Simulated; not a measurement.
Run report: Al$_{16}$AsO$_{23}$ (charge +10), field-gradient calculation (part 1 of 2)

Al$_{16}$AsO$_{23}$ (defect cell, 40 atoms in the cell, total charge +10), computed with DFT, PBE, plane waves, PAW, no spin polarisation.

The structure derives from an entry of the Crystallography Open Database. Some settings of this run were made unusual or wrong on purpose. Figures and captions count atoms from 1; the log counts them from 0 in places.

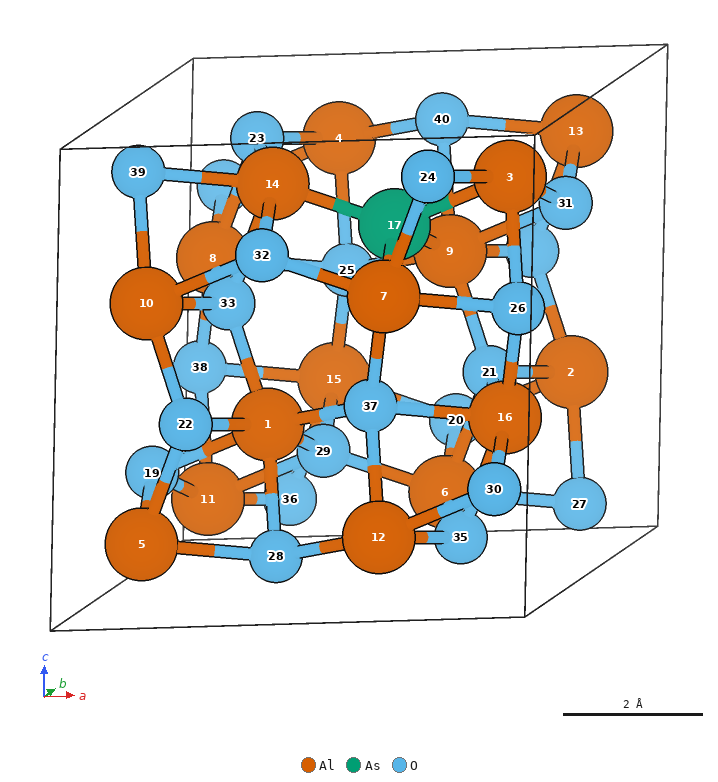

Figure 1. The structure as given in the input (ball-and-stick view of the cell of the calculation, seen slightly off an axis; atoms are numbered from 1 in the order of the input). Near neighbours in the crystal (not all of them lie inside the picture): Al has 6 O at 1.85 to 1.97 Å; Al has 1 As at 1.85 to 1.97 Å and 5 O at 1.85 to 1.97 Å; As has 4 Al at 1.85 to 1.97 Å; O has 4 Al at 1.85 to 1.97 Å.

**What the run reported**

```tsv
quantity	value
outcome	converged
electrons treated	191
free energy	−26632.9531 eV
Fermi energy	7.574 eV
pressure	52.26 GPa
field gradient V_zz (10²¹ V/m²)	Al 0.73, Al 0.67, Al −0.74, Al 0.66, Al 0.67, Al 0.73, Al −0.74, Al 0.66 (the first 8 of 40 sites)
largest force (length of the vector)	17.682 eV/Å
hardware	1 thread of Arm Neoverse V2, 24 GiB of memory available, shared host
wall time	85 s
peak memory	0.81 GiB
```

**What went wrong**

A setting was made wrong on purpose: a charge that the system can't hold (`total_charge`). So large a charge makes the cell unphysical, and its energy depends on the uniform background. The run converged all the same; its numbers are those of the faulty input and shouldn't be used.

**Input**
```yaml
crystal:
  lattice:
    - [-4.7605, -2.7484759565, 4.3318666667]
    - [4.7605, -2.7484759565, 4.3318666667]
    - [0.0, 5.4969519129, 4.3318666667]
  atoms:
    - { symbol: Al, position: [0.35216, 0.35216, 0.35216] }
    - { symbol: Al, position: [0.85216, 0.85216, 0.35216] }
    - { symbol: Al, position: [0.85216, 0.35216, 0.85216] }
    - { symbol: Al, position: [0.35216, 0.85216, 0.85216] }
    - { symbol: Al, position: [0.14784, 0.14784, 0.14784] }
    - { symbol: Al, position: [0.64784, 0.64784, 0.14784] }
    - { symbol: Al, position: [0.64784, 0.14784, 0.64784] }
    - { symbol: Al, position: [0.14784, 0.64784, 0.64784] }
    - { symbol: Al, position: [0.64784, 0.64784, 0.64784] }
    - { symbol: Al, position: [0.14784, 0.14784, 0.64784] }
    - { symbol: Al, position: [0.14784, 0.64784, 0.14784] }
    - { symbol: Al, position: [0.64784, 0.14784, 0.14784] }
    - { symbol: Al, position: [0.85216, 0.85216, 0.85216] }
    - { symbol: Al, position: [0.35216, 0.35216, 0.85216] }
    - { symbol: Al, position: [0.35216, 0.85216, 0.35216] }
    - { symbol: Al, position: [0.85216, 0.35216, 0.35216] }
    - { symbol: As, position: [0.59666, 0.40334, 0.75] }
    - { symbol: O, position: [0.09666, 0.90334, 0.75] }
    - { symbol: O, position: [0.09666, 0.40334, 0.25] }
    - { symbol: O, position: [0.59666, 0.90334, 0.25] }
    - { symbol: O, position: [0.75, 0.59666, 0.40334] }
    - { symbol: O, position: [0.25, 0.09666, 0.40334] }
    - { symbol: O, position: [0.25, 0.59666, 0.90334] }
    - { symbol: O, position: [0.75, 0.09666, 0.90334] }
    - { symbol: O, position: [0.40334, 0.75, 0.59666] }
    - { symbol: O, position: [0.90334, 0.25, 0.59666] }
    - { symbol: O, position: [0.90334, 0.75, 0.09666] }
    - { symbol: O, position: [0.40334, 0.25, 0.09666] }
    - { symbol: O, position: [0.40334, 0.59666, 0.25] }
    - { symbol: O, position: [0.90334, 0.09666, 0.25] }
    - { symbol: O, position: [0.90334, 0.59666, 0.75] }
    - { symbol: O, position: [0.40334, 0.09666, 0.75] }
    - { symbol: O, position: [0.25, 0.40334, 0.59666] }
    - { symbol: O, position: [0.75, 0.90334, 0.59666] }
    - { symbol: O, position: [0.75, 0.40334, 0.09666] }
    - { symbol: O, position: [0.25, 0.90334, 0.09666] }
    - { symbol: O, position: [0.59666, 0.25, 0.40334] }
    - { symbol: O, position: [0.09666, 0.75, 0.40334] }
    - { symbol: O, position: [0.09666, 0.25, 0.90334] }
    - { symbol: O, position: [0.59666, 0.75, 0.90334] }
total_charge: 10
kpoints:
  mp_grid: { grid: [3, 3, 3] }
scf:
  occupations: { method: fermi_dirac, width: 0.01 }
  max_iter: 100
hamiltonian:
  xc: pbe
  pseudopotentials: { kind: paw }
output:
  forces: true
  stress: true
  populations: true
  efg:
    quadrupole_moments_barn: { Al: 0.1466, As: 0.311, O: -0.02558 }
    contact_densities: true
```

Launch command:
```bash
dft run input.yaml --threads 1 --pin off --max-ram 3072MiB --backend cpu --events-out ev --progress --plain --runs-dir out
```

**Log**
```
Engine: dft, aarch64-unknown-linux-gnu
Pseudopotentials: kind: paw
Pseudopotential: Al, paw, valence charge 3, recommended cutoff 420 eV (normal), Al.paw
Pseudopotential: As, paw, valence charge 15, recommended cutoff 420 eV (normal), As.paw
Pseudopotential: O, paw, valence charge 6, recommended cutoff 420 eV (normal), O.paw
Functional definition: PBE
  parameter kappa = 0.804
  parameter beta = 0.06672455060314922
  exchange = pbe_x(kappa = kappa, mu = beta*pi^2/3)
  correlation = pbe_c(beta = beta)
Crystal: 40 atoms, lattice volume = 340.072 Å³
Basis set: ecut = 420 eV, 6681 PW (Γ), exchange–correlation on 96×96×96 points (8 copies of the dense FFT grid, shifted against one another)
Bands: 136, of which v1, the nominal top of the filled ones, is band 96 counted from 1 (95 counted from 0)
Symmetry: 2 space group operations
Space group: C2 (ITA 5), of the structure as read, at distance tolerance 7.0e-5 Å
k-points: 10 of 27 (time reversal used)
Non-local potential: Al, projectors of the file, l = 0: 2, l = 1: 2, l = 2: 1
Non-local potential: As, projectors of the file, l = 0: 2, l = 1: 2, l = 2: 3, l = 3: 1
Non-local potential: O, projectors of the file, l = 0: 2, l = 1: 2, l = 2: 1
PAW form: soft (Blöchl's): semilocal exchange-correlation on the pseudo side does not see the compensation charge
PAW one-centre angular grid: Al, 110 points (default); XC on 64 Gauss nodes
PAW one-centre angular grid: As, 590 points (default); XC on 64 Gauss nodes
PAW one-centre angular grid: O, 110 points (default); XC on 64 Gauss nodes
Initial density: superposition of atomic densities (neutral atoms scaled as one to the charged cell's electrons: chi_scale 0, normalization atom), corrected by the library's trained network
Initial wavefunctions: pseudopotential atomic-orbital guess
Functional: x = pbe(κ = 0.804, μ = 0.2195149727645171), c = pbe(β = 0.06672455060314922)
SCF iter   1: F=—  HF=-26640.484113 eV  |F-HF|=—  |Δ(HF+E_count)|=         —  Δρ=1.07e-1  dr2=3.11e1  ethr=1.77e-3  ⟨swp⟩=7.1  Hψ=6391  notcnv=0  defer=130
preconditioner: auto → Kerker (q_TF=auto, 2.478 Å⁻¹)  [metal: Δε(μ)=0.014 eV  Ē_g=16.961 eV  σ=0.010 eV  W_gap=0.35  n_scr=86 (ndim 8)  ℏωp=27.1 eV  f_vac=0.000  D(μ)=28.99/eV (n_scr^D=352)]
SCF iter   2: F=—  HF=-26634.235247 eV  |F-HF|=—  |Δ(HF+E_count)|=    6.25e0  Δρ=4.20e-2  dr2=5.79e0  ethr=1.77e-3  ⟨swp⟩=2.2  Hψ=2598  notcnv=0  defer=334
SCF iter   3: F=—  HF=-26633.042713 eV  |F-HF|=—  |Δ(HF+E_count)|=    1.19e0  Δρ=1.08e-2  dr2=4.84e-1  ethr=1.77e-3  ⟨swp⟩=2.5  Hψ=2001  notcnv=0  defer=334
SCF iter   4: F=—  HF=-26632.961028 eV  |F-HF|=—  |Δ(HF+E_count)|=   8.17e-2  Δρ=3.74e-3  dr2=6.91e-2  ethr=2.53e-4  ⟨swp⟩=2.8  Hψ=2650  notcnv=0  defer=316
SCF iter   5: F=—  HF=-26632.952585 eV  |F-HF|=—  |Δ(HF+E_count)|=   8.44e-3  Δρ=1.14e-3  dr2=6.85e-3  ethr=3.62e-5  ⟨swp⟩=2.9  Hψ=2125  notcnv=0  defer=316
SCF iter   6: F=—  HF=-26632.952802 eV  |F-HF|=—  |Δ(HF+E_count)|=   2.17e-4  Δρ=5.63e-4  dr2=1.28e-3  ethr=3.59e-6  ⟨swp⟩=2.7  Hψ=2104  notcnv=0  defer=316
SCF iter   7: F=—  HF=-26632.952629 eV  |F-HF|=—  |Δ(HF+E_count)|=   1.74e-4  Δρ=1.92e-4  dr2=1.85e-4  ethr=6.70e-7  ⟨swp⟩=2.1  Hψ=1946  notcnv=0  defer=316
SCF iter   8: F=—  HF=-26632.952663 eV  |F-HF|=—  |Δ(HF+E_count)|=   3.40e-5  Δρ=1.19e-4  dr2=4.27e-5  ethr=9.71e-8  ⟨swp⟩=2.0  Hψ=1646  notcnv=0  defer=316
SCF iter   9: F=—  HF=-26632.953138 eV  |F-HF|=—  |Δ(HF+E_count)|=   4.75e-4  Δρ=4.49e-5  dr2=7.76e-6  ethr=2.24e-8  ⟨swp⟩=2.4  Hψ=1957  notcnv=0  defer=316
SCF iter  10: F=—  HF=-26632.953138 eV  |F-HF|=—  |Δ(HF+E_count)|=   1.12e-7  Δρ=1.37e-5  dr2=7.19e-7  ethr=4.06e-9  ⟨swp⟩=2.3  Hψ=1512  notcnv=0  defer=316
SCF iter  11: F=-26632.953138 eV  HF=-26632.953138 eV  |F-HF|=2.74e-8  |Δ(HF+E_count)|=   7.84e-8  Δρ=4.64e-6  dr2=7.88e-8  ethr=5.24e-11  ⟨swp⟩=15.4  Hψ=9157  notcnv=0
SCF 1 converged in 11 iterations: F = -26632.953138 eV  dr2 = 7.88e-8
  greatest PAW one-centre occupation: 1.000 electrons in one spin orbital (limit 2), on the As atom at site 16 (counted from 0), in its partial waves of l = 2
```

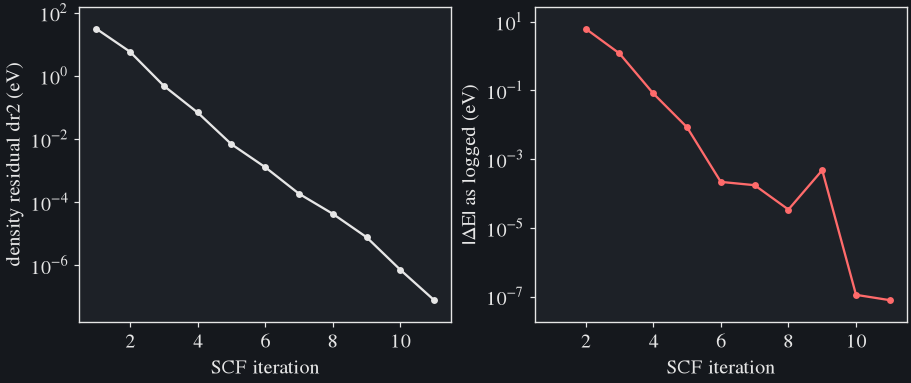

Figure 2. Convergence of the self-consistent field: density residual dr2 and size of the energy change against the SCF iteration. The residual falls at every step.

```
SCF converged after 11 iterations
Free energy (F): -26632.953138 eV
Harris-Foulkes:  -26632.953138 eV  (|F-HF|=2.74e-8)
Internal energy: -26632.939485 eV  (E = F + TS)
E sigma→0 (E₀):  -26632.946312 eV
Entropy (-TS):   -0.013653 eV (-0.341 meV/atom)
Fermi energy:    7.573682 eV
--- Per-component energies (eV) ---
  E_band       = -40.071785
  E_kinetic    = 4488.251339
  E_local      = -9313.849051  (includes V_loc(G=0)·N_el)
  E_nonlocal   = 563.531991
  E_hartree    = 3747.003882
  E_xc         = -2357.675842
  E_vxc        = -2639.400515  (∫ρ·V_xc dr)
  E_paw        = -12937.142881  (= ΣΔE_a)
  E_vpaw       = -632.667169  (= ΣTr[D̂ρ^β])
  E_aug_tail   = 0.055938  (compensation charges beyond the density's cutoff)
  E_ewald      = -10823.114860
  E_smearing   = -0.013653  (= −TS)
  E_closure    = 0.000000  (closes the sum)
  E_deformation_potential = 194.145550  (in the stress; not in F)
  Σ components = -26632.953138   (vs F -26632.953138, Δ=0.00e0)
--- Forces (eV/Å), atoms counted from 1 ---
  atom   1  Al     0.24919092    -0.26480334     0.00526791
  atom   2  Al     0.10267047    -0.08193859     0.59695321
  atom   3  Al    -9.47927377    -0.17590053     8.74671727
  atom   4  Al     0.04104293     0.29761253     0.40391722
  atom   5  Al     0.10267047     0.08193859    -0.59695321
  atom   6  Al     0.24919092     0.26480334    -0.00526791
  atom   7  Al    -9.47927377     0.17590053    -8.74671727
  atom   8  Al     0.04104293    -0.29761253    -0.40391722
  atom   9  Al     8.60291373   -13.09762040     8.19022482
  atom  10  Al    -0.32051710     0.06638724    -0.07932225
  atom  11  Al    -0.01320518     0.13229933    -0.25807959
  atom  12  Al    -0.38930254     0.38435921    -0.31138235
  atom  13  Al    -0.32051710    -0.06638724     0.07932225
  atom  14  Al     8.60291373    13.09762040    -8.19022482
  atom  15  Al    -0.01320518    -0.13229933     0.25807959
  atom  16  Al    -0.38930254    -0.38435921     0.31138235
  atom  17  As     1.02414234     0.00000000     0.00000000
  atom  18  O      0.12945982     0.00000000     0.00000000
  atom  19  O      0.30662091     0.03362709     0.20636457
  atom  20  O      0.30662091    -0.03362709    -0.20636457
  atom  21  O     -0.28294584     0.58688822    -0.27567641
  atom  22  O     -0.02829972     0.13287899    -0.06442675
  atom  23  O     -0.55583173    -0.30121377    -0.11218807
  atom  24  O      1.29188923    -0.34390025     0.58506415
  atom  25  O     -0.55583173     0.30121377     0.11218807
  atom  26  O      1.29188923     0.34390025    -0.58506415
  atom  27  O     -0.02829972    -0.13287899     0.06442675
  atom  28  O     -0.28294584    -0.58688822     0.27567641
  atom  29  O     -0.19325732     0.00000000     0.00000000
  atom  30  O     -0.19020130     0.00000000     0.00000000
  atom  31  O      0.02191506     0.51958918    -0.15225935
  atom  32  O      0.02191506    -0.51958918     0.15225935
  atom  33  O     -0.45066414    -0.28341050     0.70029702
  atom  34  O      0.05017330    -0.07586311    -0.10791389
  atom  35  O      0.46489685    -1.02325794    -1.26965538
  atom  36  O      0.00370736    -0.23946143    -0.04662010
  atom  37  O      0.46489685     1.02325794     1.26965538
  atom  38  O      0.00370736     0.23946143     0.04662010
  atom  39  O      0.05017330     0.07586311     0.10791389
  atom  40  O     -0.45066414     0.28341050    -0.70029702
  max |Σ_I F_I| component: 1.05e-4 eV/Å
--- Stress (GPa, compression-positive) ---
       55.605195       0.000000       0.000000
        0.000000      52.689413      -9.905119
        0.000000      -9.905144      48.495635
  P = ⅓ Tr σ = 52.2634 GPa (522.634 kbar)
```
